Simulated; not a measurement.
Single-point calculation of GaSe

The run: single-point calculation of GaSe (R3m, 4 atoms in the cell). Method and program: DFT LDA, scalar-relativistic, plane waves, PAW, no spin polarisation.

The structure derives from a Materials Project entry. It belongs to a series of runs on one base structure; here: atom 1 (Ga) moved by (+0.000, -0.450) A along y and z. Figures and captions count atoms from 1; the log counts them from 0 in places.

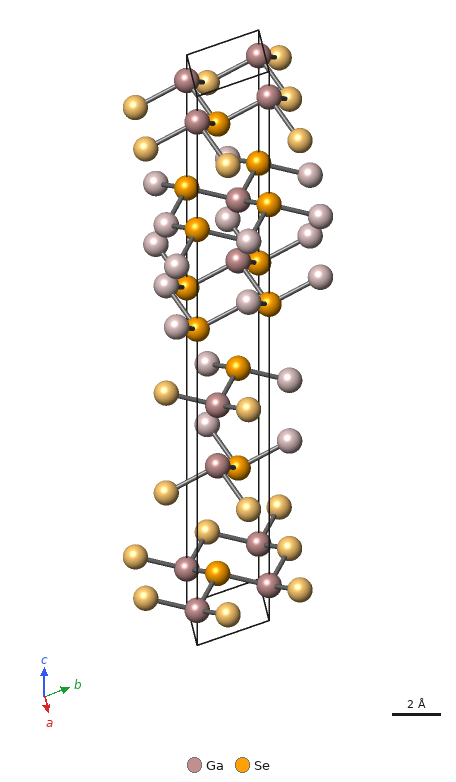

Fig. 1: The input geometry (ball-and-stick view of the cell 3 times as large as that of the calculation, set on its symmetry axes, seen at an oblique angle; neighbours outside the cell are drawn fainter). Near neighbours in the crystal (not all of them lie inside the picture): Ga has 3 Se at 2.29 to 2.47 Å; Se has 3 Ga at 2.29 to 2.47 Å.

### Summary

- outcome: converged
- space group (tolerance 0.01 Å): R3m (160)
- electrons treated: 58
- free energy: −18181.1430 eV
- Fermi energy: 6.044 eV
- gap on the k-point mesh: 0.92 eV
- pressure: 3.00 GPa
- largest force (length of the vector): 3.448 eV/Å
- hardware: 1 thread of AMD EPYC (Zen 3), 189 GiB of memory available, shared host
- wall time: 3.5 s
- peak memory: 0.34 GiB

The k-point mesh is coarse (a preliminary or cheap run), so energies and forces are approximate.

### The input
```yaml
crystal:
  lattice:
    - [1.8870902652, 1.0895120726, 8.7046986292]
    - [-1.8870902652, 1.0895120726, 8.7046986292]
    - [0.0, -2.1790241452, 8.7046986292]
  atoms:
    - { symbol: Ga, position: [0.9359544873, 0.9359544873, 0.9359544873] }
    - { symbol: Ga, position: [0.04646048, 0.04646048, 0.04646048] }
    - { symbol: Se, position: [0.24232763, 0.24232763, 0.24232763] }
    - { symbol: Se, position: [0.42402533, 0.42402533, 0.42402533] }
basis:
  ecutwfc: 420
kpoints:
  mp_grid: { grid: [3, 3, 3] }
hamiltonian:
  xc: lda
scf:
  occupations: { method: gaussian, width: 0.05 }
output:
  forces: true
  stress: true
  eigenvalues: true
```

Command:
```bash
dft run input.yaml --threads 1 --pin off --max-ram 2560MiB --backend cpu --events-out ev --progress --plain --runs-dir out
```

### The program's output
```
basis.fft_grid_basis auto: the FFT boxes are laid along the combinations [[1, 0, -1], [0, 1, -1], [0, 0, 1]] of the cell's own vectors, 3.774, 3.774 and 8.973 Å long. The dense box has 27×27×60 points. Along the cell's own vectors, as sized, it would have 60×60×60, 4.94 times as many. Of the 6 symmetry operations that the crystal satisfies within crystal.symmetry.tolerance (time reversal apart; of a slab, those that keep its plane) the dense box along the cell's own vectors carries 6, and the one as laid loses 4 of those. basis.fft_grid_basis: typed keeps the cell's own vectors: state it where this run's energies or levels are differenced outside the engine with another run's, or held beside a run that keeps those vectors.
Engine: dft, x86_64-unknown-linux-gnu
Pseudopotentials: kind: paw
Pseudopotential: Ga, paw, valence charge 13, recommended cutoff 420 eV (normal), Ga.paw
Pseudopotential: Se, paw, valence charge 16, recommended cutoff 420 eV (normal), Se.paw
Functional definition: SPW92
  exchange = slater_x
  correlation = pw_c
Crystal: 4 atoms, lattice volume = 107.382 Å³
Basis set: ecut = 420 eV, 2111 PW (Γ), FFT grids on a1−a3, a2−a3, a3
Bands: 35, of which v1, the nominal top of the filled ones, is band 29 counted from 1 (28 counted from 0)
Symmetry: 6 space group operations
Space group: R3m (ITA 160), of the structure as read, at distance tolerance 4.8e-5 Å
k-points: 6 of 27 (time reversal used)
Non-local potential: Ga, projectors of the file, l = 0: 2, l = 1: 2, l = 2: 3, l = 3: 1
Non-local potential: Se, projectors of the file, l = 0: 2, l = 1: 2, l = 2: 3, l = 3: 1
PAW form: soft (Blöchl's): semilocal exchange-correlation on the pseudo side does not see the compensation charge
PAW frozen core: Ga, regenerated for the run's functional, and the local potential with it (the file was generated under x = pbe(κ = 0.804, μ = 0.2195149727645171), c = pbe(β = 0.06672455060314922))
PAW frozen core: Se, regenerated for the run's functional, and the local potential with it (the file was generated under x = pbe(κ = 0.804, μ = 0.2195149727645171), c = pbe(β = 0.06672455060314922))
PAW one-centre angular grid: Ga, 590 points (default); XC on 64 Gauss nodes
PAW one-centre angular grid: Se, 590 points (default); XC on 64 Gauss nodes
Initial density: superposition of atomic densities (neutral atoms: chi_scale 0, normalization atom), corrected by the library's trained network
Initial wavefunctions: pseudopotential atomic-orbital guess
Functional: x = slater, c = lda
SCF iter   1: F=—  HF=-18181.150976 eV  |F-HF|=—  |Δ(HF+E_count)|=         —  Δρ=5.57e-3  dr2=2.59e-2  ethr=1.77e-3  ⟨swp⟩=6.3  Hψ=890  notcnv=0
preconditioner: auto → Resta (q_TF=auto, 2.462 Å⁻¹)  ε∞=3.3  [insulator: Δε(μ)=0.951 eV  Ē_g=14.709 eV  σ=0.050 eV  W_gap=1.00  n_scr=30 (ndim 8)  ℏωp=22.1 eV  f_vac=0.191  D(μ)=0.00/eV (n_scr^D=0)  ε∞_Penn≈3.3]
SCF iter   2: F=—  HF=-18181.144354 eV  |F-HF|=—  |Δ(HF+E_count)|=   6.62e-3  Δρ=2.58e-3  dr2=4.79e-3  ethr=4.47e-5  ⟨swp⟩=2.3  Hψ=352  notcnv=0  defer=3
SCF iter   3: F=—  HF=-18181.143169 eV  |F-HF|=—  |Δ(HF+E_count)|=   1.19e-3  Δρ=9.23e-4  dr2=7.98e-4  ethr=8.27e-6  ⟨swp⟩=2.0  Hψ=281  notcnv=0
automatic band count: iteration 3 solves 34 bands in place of 35: the levels show a gap, and the empty bands left out lie too high to hold charge; the band table lists the bands solved (type scf.n_extra_bands for more)
SCF iter   4: F=—  HF=-18181.142974 eV  |F-HF|=—  |Δ(HF+E_count)|=   1.95e-4  Δρ=1.96e-4  dr2=5.29e-5  ethr=1.38e-6  ⟨swp⟩=2.0  Hψ=283  notcnv=0
SCF iter   5: F=—  HF=-18181.142964 eV  |F-HF|=—  |Δ(HF+E_count)|=   9.55e-6  Δρ=7.50e-5  dr2=8.79e-6  ethr=9.12e-8  ⟨swp⟩=2.0  Hψ=283  notcnv=0
SCF iter   6: F=—  HF=-18181.142965 eV  |F-HF|=—  |Δ(HF+E_count)|=   6.48e-7  Δρ=2.54e-5  dr2=1.08e-6  ethr=1.52e-8  ⟨swp⟩=2.0  Hψ=301  notcnv=0
SCF iter   7: F=—  HF=-18181.142965 eV  |F-HF|=—  |Δ(HF+E_count)|=   3.65e-7  Δρ=1.04e-5  dr2=1.48e-7  ethr=1.87e-9  ⟨swp⟩=2.0  Hψ=372  notcnv=0
SCF iter   8: F=-18181.142965 eV  HF=-18181.142965 eV  |F-HF|=9.40e-9  |Δ(HF+E_count)|=   3.69e-8  Δρ=3.44e-6  dr2=1.54e-8  ethr=1.72e-10  ⟨swp⟩=7.2  Hψ=827  notcnv=0
SCF 1 converged in 8 iterations: F = -18181.142965 eV  dr2 = 1.54e-8
  greatest PAW one-centre occupation: 1.000 electrons in one spin orbital (limit 2), on the Se atom at site 2 (counted from 0), in its partial waves of l = 2
SCF converged after 8 iterations
Free energy (F): -18181.142965 eV
Harris-Foulkes:  -18181.142965 eV  (|F-HF|=9.40e-9)
Internal energy: -18181.142965 eV  (E = F + TS)
E sigma→0 (E₀):  -18181.142965 eV
Fermi energy:    6.043996 eV
--- Per-component energies (eV) ---
  E_band       = -1019.473618
  E_kinetic    = 473.687444
  E_local      = -10425.264536  (includes V_loc(G=0)·N_el)
  E_nonlocal   = -325.644401
  E_hartree    = 4985.773809
  E_xc         = -345.497762
  E_vxc        = -314.986592  (∫ρ·V_xc dr)
  E_paw        = -7478.528396  (= ΣΔE_a)
  E_vpaw       = -398.817536  (= ΣTr[D̂ρ^β])
  E_aug_tail   = -0.001475  (compensation charges beyond the density's cutoff)
  E_ewald      = -5073.559334
  E_core_change = 7.891684  (= ΣΔE_core)
  E_smearing   = -0.000000  (= −TS)
  E_closure    = 0.000000  (closes the sum)
  Σ components = -18181.142965   (vs F -18181.142965, Δ=0.00e0)
--- Forces (eV/Å), atoms counted from 1 ---
  atom   1  Ga     0.00000000    -0.00000000     3.44753527
  atom   2  Ga     0.00000000    -0.00000000    -1.16445596
  atom   3  Se     0.00000000     0.00000000    -2.10513939
  atom   4  Se     0.00000000     0.00000000    -0.17787783
  max |Σ_I F_I| component: 6.21e-5 eV/Å
--- Stress (GPa, compression-positive) ---
        7.176526       0.000000       0.000000
        0.000000       7.176526      -0.000000
       -0.000000      -0.000000      -5.367783
  P = ⅓ Tr σ = 2.9951 GPa (29.951 kbar)
--- Band table (eV; the first three rows and the last of 6) ---
  k-point 0: bands = ["-42.4450", "-42.4450", "-42.3420", "-42.3420", "-42.3122", "-41.4700", "-41.4700", "-41.4648", "-41.4648", "-41.4646", "-10.0010", "-9.7156", "-9.7156", "-9.5165", "-9.5165", "-8.8068", "-8.6756", "-8.6756", "-8.6337", "-8.5862", "-8.5862", "-7.6953", "-0.0436", "2.1343", "3.4298", "3.4298", "5.0319", "5.0319", "5.0740", "6.5585", "8.2061", "9.7621", "9.7621", "11.0782"]
  k-point 1: bands = ["-42.4450", "-42.4444", "-42.3422", "-42.3420", "-42.3119", "-41.4701", "-41.4696", "-41.4649", "-41.4646", "-41.4642", "-10.0849", "-9.6638", "-9.5663", "-9.5309", "-9.5201", "-8.8546", "-8.6475", "-8.6141", "-8.5857", "-8.5739", "-7.9308", "-6.7635", "-1.3382", "0.1149", "1.9569", "2.2584", "3.4141", "4.0194", "5.4207", "7.1407", "8.0441", "9.5150", "10.4109", "11.6357"]
  k-point 2: bands = ["-42.4450", "-42.4444", "-42.3422", "-42.3420", "-42.3119", "-41.4701", "-41.4696", "-41.4649", "-41.4646", "-41.4642", "-10.0849", "-9.6638", "-9.5663", "-9.5309", "-9.5201", "-8.8547", "-8.6475", "-8.6141", "-8.5857", "-8.5738", "-7.9301", "-6.7648", "-1.3314", "0.0979", "2.0410", "2.2567", "3.2610", "4.0240", "5.5607", "7.1058", "7.9804", "9.5492", "10.4335", "11.5179"]
  k-point 5: bands = ["-42.4450", "-42.4444", "-42.3422", "-42.3420", "-42.3119", "-41.4701", "-41.4696", "-41.4649", "-41.4646", "-41.4642", "-10.0848", "-9.6638", "-9.5663", "-9.5308", "-9.5201", "-8.8548", "-8.6475", "-8.6141", "-8.5857", "-8.5737", "-7.9291", "-6.7667", "-1.3419", "0.1210", "2.2041", "2.2572", "3.0064", "4.0226", "5.4769", "7.2041", "8.0844", "9.6239", "10.8733", "11.5416"]
```

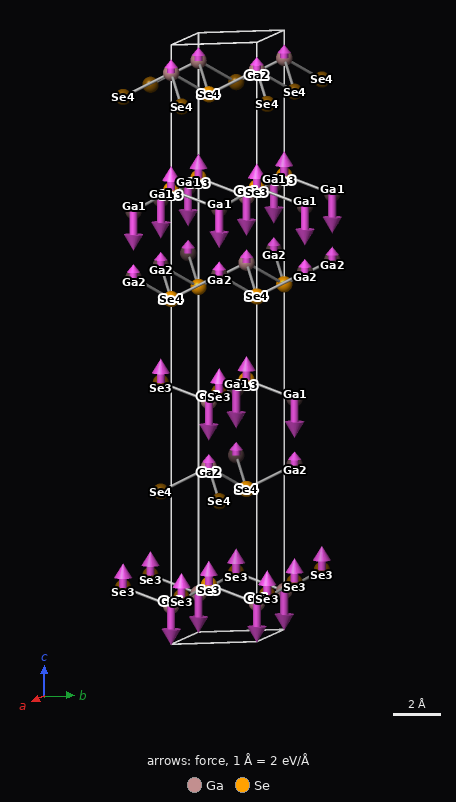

Fig. 2: Forces on the atoms as pink arrows (ball-and-stick view of the cell 3 times as large as that of the calculation, set on its symmetry axes, seen slightly off an axis; neighbours outside the cell are drawn fainter; atoms are numbered from 1 in the order of the input); the smallest are left out. The largest act on Ga1 (3.45 eV/Å); Se3 (2.11 eV/Å); Ga2 (1.16 eV/Å). 

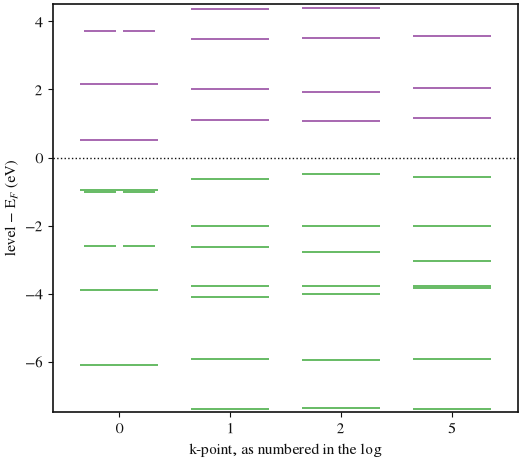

Fig. 3: Kohn–Sham levels near the Fermi level (dotted) at the few k-points that the log prints; levels within 0.02 eV of each other stand side by side. Among these points the highest filled and lowest empty levels are 1.00 eV apart; the gap on the full mesh, 0.92 eV, has an edge at a point that isn't printed.
